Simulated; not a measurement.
System: Zn₂SeS, space group P-4m2 (No. 115).

Structure:
```
CELL_PARAMETERS angstrom
3.88670 0.00000 0.00000
0.00000 3.88670 0.00000
0.00000 0.00000 5.49067
ATOMIC_POSITIONS crystal
Zn 0.50000 0.00000 0.76333
Zn 0.00000 0.50000 0.23667
Se 0.00000 0.00000 0.50000
S 0.50000 0.50000 0.00000
```

Method: Born effective charges by linear response at the zone centre, in units of the proton charge, Cartesian axes of the given cell; DFT, PBEsol, plane waves, PAW. Level: PBEsol, no spin polarisation.

- periodic directions: 3
- potentials: PAW
- wave cutoff: 420 eV
- k mesh: 6×6×4

Describe the result: the mean Born effective charge of each atom. The cases: Zn 1; Zn 2; Se; S.

The largest in size is that of S, −2.12 e, and the charges add up to 0.00 e. The diagonal components of each atom differ by at most 0.13 e.

```tsv
atom	mean Born effective charge (e)	Born charge xx (e)	Born charge zz (e)
Zn 1	1.99	2.001	1.992
Zn 2	1.99	1.972	1.992
Se	-1.86	-1.815	-1.941
S	-2.12	-2.158	-2.042
```

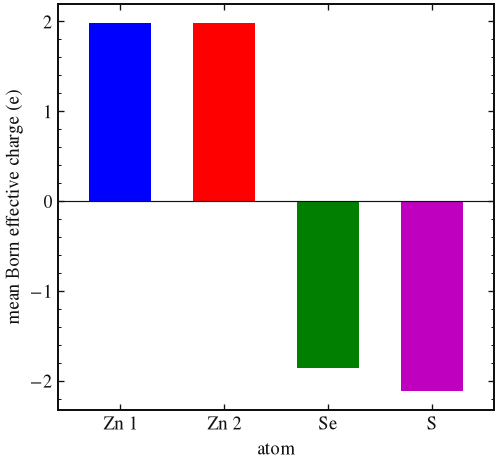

Note: response not fully shown to be converged on the k mesh.

Timing: the PBEsol phonon run behind this took 80 s on 2 threads of Intel Xeon Platinum 8488C (Sapphire Rapids), with a peak memory of 1.1 GiB. The command was `dft run input.yaml --threads 2 --pin off --max-ram 2211MiB --backend cpu --events-out ev --progress --plain --runs-dir out`. The host was shared, so the time is rough. The program was a development build.
